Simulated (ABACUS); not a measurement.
# Zn: single-point calculation (part 2 of 2)

Zn (Immm, 1 atom in the cell); Kohn-Sham DFT of a periodic cell, PBE, PseudoDojo NC SR 0.4.1 PBE standard, no spin polarisation (ABACUS 3.10.1); cutoff 163.27 eV, 8×8×8 k-mesh, fermi-dirac of 0.05 eV. The structure derives from a Materials Project entry. Some settings of this run were made unusual or wrong on purpose.

Geometry of the input (Å; fractional positions):
```
-0.0589  1.9058  1.9648
1.9058  -0.0589  1.9648
1.8469  1.8469  0.0000
Zn 0.0000  0.0000  0.0000
```

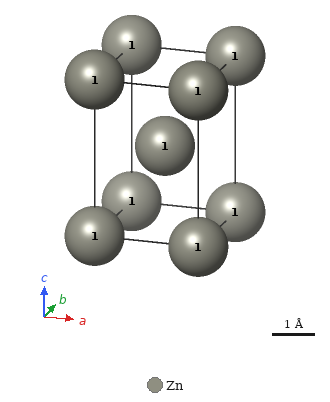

Fig. 1: The input geometry (spheres-only view of the cell 2 times as large as that of the calculation, set on its symmetry axes, seen slightly off an axis; atoms are numbered from 1 in the order of the input). An atom can appear more than once, as a periodic image.

## What the program printed, continued
```
 SETUP NONLOCAL PSEUDOPOTENTIALS IN PLANE WAVE BASIS
 Zn non-local projectors:
 projector 1 L=0
 projector 2 L=0
 projector 3 L=1
 projector 4 L=1
 projector 5 L=2
 projector 6 L=2
      TOTAL NUMBER OF NONLOCAL PROJECTORS = 18

 Init Non-Local PseudoPotential table :
 Init Non-Local-Pseudopotential done.

                                     npwx = 73

 Make real space PAO into reciprocal space.
       max mesh points in Pseudopotential = 701
     dq(describe PAO in reciprocal space) = 0.01
                                    max q = 420

 number of pseudo atomic orbitals for Zn is 4
WARNING: norm of atomic wavefunction # 3 of atomic type Zn is 0.999997, renormalized
WARNING: norm of atomic wavefunction # 4 of atomic type Zn is 0.998385, renormalized

 -------------------------------------------
 SELF-CONSISTENT
 -------------------------------------------
                                 init_chg = atomic

 PW ALGORITHM --------------- ION=   1  ELEC=   1--------------------------------

 Density error is 61.0908792777
                          Error Threshold = 0.01
----------------------------------------------------------
     Energy           Rydberg                 eV
----------------------------------------------------------
 E_KohnSham     -333.5887978504      -4538.7084397351
 E_Harris       -492.1440285660      -6695.9630251723
 E_Fermi        2.7021204765         36.7642351627
----------------------------------------------------------

 PW ALGORITHM --------------- ION=   1  ELEC=   2--------------------------------

 Density error is 3.56061682387
                          Error Threshold = 0.01
----------------------------------------------------------
     Energy           Rydberg                 eV
----------------------------------------------------------
 E_KohnSham     -339.3480694470      -4617.0673497788
 E_Harris       -346.6381912229      -4716.2545450455
 E_Fermi        1.6694072029         22.7134502413
----------------------------------------------------------

 PW ALGORITHM --------------- ION=   1  ELEC=   3--------------------------------

 Density error is 0.16832757899
                          Error Threshold = 0.01
----------------------------------------------------------
     Energy           Rydberg                 eV
----------------------------------------------------------
 E_KohnSham     -339.2633330935      -4615.9144525436
 E_Harris       -340.3904154426      -4631.2491946063
 E_Fermi        1.7222666000         23.4326392356
----------------------------------------------------------

 PW ALGORITHM --------------- ION=   1  ELEC=   4--------------------------------

 Density error is 0.00012721179719
                          Error Threshold = 0.000841637894948
----------------------------------------------------------
     Energy           Rydberg                 eV
----------------------------------------------------------
 E_KohnSham     -339.2671824629      -4615.9668259009
 E_Harris       -339.3680643549      -4617.3393944571
 E_Fermi        1.7371677663         23.6353800038
----------------------------------------------------------

 PW ALGORITHM --------------- ION=   1  ELEC=   5--------------------------------

 Density error is 3.87798326059e-06
                          Error Threshold = 6.3605898595e-07
----------------------------------------------------------
     Energy           Rydberg                 eV
----------------------------------------------------------
 E_KohnSham     -339.2672546547      -4615.9678081203
 E_Harris       -339.2488868380      -4615.7179011539
 E_Fermi        1.7369054429         23.6318109111
----------------------------------------------------------

 PW ALGORITHM --------------- ION=   1  ELEC=   6--------------------------------

 Density error is 8.33186654198e-08
                          Error Threshold = 1.93899163029e-08
----------------------------------------------------------
     Energy           Rydberg                 eV
----------------------------------------------------------
 E_KohnSham     -339.2672552595      -4615.9678163498
 E_Harris       -339.2642686214      -4615.9271810541
 E_Fermi        1.7370433974         23.6336878782
----------------------------------------------------------

 PW ALGORITHM --------------- ION=   1  ELEC=   7--------------------------------

 Density error is 5.50887609572e-10
                          Error Threshold = 4.16593327099e-10
----------------------------------------------------------
     Energy           Rydberg                 eV
----------------------------------------------------------
 E_KohnSham     -339.2672553079      -4615.9678170086
 E_KS(sigma->0) -339.2672315165      -4615.9674933092
 E_Harris       -339.2670940970      -4615.9656236217
 E_band         -48.7072802609       -662.6965456316
 E_one_elec     -95.0535628277       -1293.2700696580
 E_Hartree      40.6139657010        552.5813519102
 E_xc           -32.8234822308       -446.5863865410
 E_Ewald        -252.0041283675      -3428.6920653211
 E_entropy(-TS) -0.0000475829        -0.0006473987
 E_descf        0.0000000000         0.0000000000
 E_exx          0.0000000000         0.0000000000
 E_Fermi        1.7370596544         23.6339090657
----------------------------------------------------------

 charge density convergence is achieved
 final etot is -4615.967817 eV
 EFERMI = 23.633909066 eV

 STATE ENERGY(eV) AND OCCUPATIONS    NSPIN == 1
 1/95 kpoint (Cartesian) = 0.0000 0.0000 0.0000 (61 pws)
       1       -206.855     0.00390625
       2       -72.2693     0.00390625
       3       -71.0091     0.00390625
       4       -66.2435     0.00390625
       5        7.20297     0.00390625
       6        17.6220     0.00390625
       7        19.6240     0.00390625
       8        19.8270     0.00390625
       9        20.5852     0.00390625
      10        23.6696     0.00128470
      11        41.6823        0.00000
      12        45.8849        0.00000
      13        45.8955        0.00000
      14        47.7875        0.00000

 2/95 kpoint (Cartesian) = -0.031810 0.031810 0.031810 (62 pws)
       1       -207.543      0.0156250
       2       -74.3485      0.0156250
       3       -69.2501      0.0156250
       4       -68.6812      0.0156250
       5        7.50281      0.0156250
       6        17.6813      0.0156250
       7        19.6405      0.0156250
       8        19.7223      0.0156250
       9        20.5060      0.0156250
      10        21.6607      0.0156250
      11        41.5868        0.00000
      12        42.5775        0.00000
      13        47.1361        0.00000
      14        48.8157        0.00000

 3/95 kpoint (Cartesian) = -0.063620 0.063620 0.063620 (66 pws)
       1       -210.191      0.0156250
       2       -76.3231      0.0156250
       3       -74.8036      0.0156250
       4       -70.9498      0.0156250
       5        8.54425      0.0156250
       6        15.6230      0.0156250
       7        17.8918      0.0156250
       8        19.5437      0.0156250
       9        20.1109      0.0156250
      10        20.1460      0.0156250
      11        34.3479        0.00000
      12        43.0404        0.00000
      13        48.1428        0.00000
      14        49.0415        0.00000

 4/95 kpoint (Cartesian) = -0.095431 0.095431 0.095431 (71 pws)
       1       -213.565      0.0156250
       2       -80.3474      0.0156250
       3       -78.7349      0.0156250
       4       -76.5754      0.0156250
       5        9.74532      0.0156250
       6        14.1271      0.0156250
       7        16.2068      0.0156250
       8        16.7024      0.0156250
       9        17.9534      0.0156250
      10        18.6529      0.0156250
      11        26.9693    1.67141e-31
      12        41.4882        0.00000
      13        44.7598        0.00000
      14        46.3214        0.00000

 5/95 kpoint (Cartesian) = -0.12724 0.12724 0.12724 (72 pws)
       1       -214.179     0.00781250
       2       -81.2782     0.00781250
       3       -81.2210     0.00781250
       4       -75.7911     0.00781250
       5        10.1062     0.00781250
       6        13.2971     0.00781250
       7        14.2855     0.00781250
       8        16.0882     0.00781250
       9        17.8852     0.00781250
      10        21.9866     0.00781250
      11        22.5620     0.00781250
      12        40.7226        0.00000
      13        43.8609        0.00000
      14        44.5071        0.00000

 6/95 kpoint (Cartesian) = 0.0000 0.0000 0.063620 (60 pws)
       1       -205.822     0.00781250
       2       -70.8001     0.00781250
       3       -69.2099     0.00781250
       4       -66.0378     0.00781250
       5        8.01279     0.00781250
       6        17.8623     0.00781250
       7        19.9412     0.00781250
       8        20.1658     0.00781250
       9        21.5289     0.00781250
      10        23.9964    5.54550e-06
      11        42.5466        0.00000
      12        43.6758        0.00000
      13        45.9364        0.00000
      14        48.3403        0.00000

[... levels at 89 further k points ...]

------------------------------------------------------------------------------------------
 TOTAL-FORCE (eV/Angstrom)
------------------------------------------------------------------------------------------
                       Zn1         0.0000000000         0.0000000000         0.0000000000
------------------------------------------------------------------------------------------

----------------------------------------------------------------
 TOTAL-STRESS (KBAR)
----------------------------------------------------------------
    -93982.9816102796       256.9503169798         0.0000000000
       256.9503169798    -93982.9816102796        -0.0000000000
         0.0000000000        -0.0000000000    -94047.0605113639
----------------------------------------------------------------
 TOTAL-PRESSURE: -94004.341244 KBAR

 --------------------------------------------
 !FINAL_ETOT_IS -4615.9678170085735474 eV
 --------------------------------------------
```

## What the run reported

- outcome: converged
- space group (tolerance 0.01 Å): Immm (71)
- electrons treated: 20
- free energy: −4615.9678 eV
- Fermi energy: 23.634 eV
- gap on the k-point mesh: none (metallic)
- pressure: −9400.43 GPa
- largest force (length of the vector): under 0.001 eV/Å

## Diagnosis

Some settings of this run were drawn to be unusual or wrong (ecutwfc set to 12 (from 84)). It converged; results that depend on the unusual settings are not reference values.

Hardware used: 4 threads of Intel Xeon Platinum 8488C (Sapphire Rapids). The host was shared with other jobs.
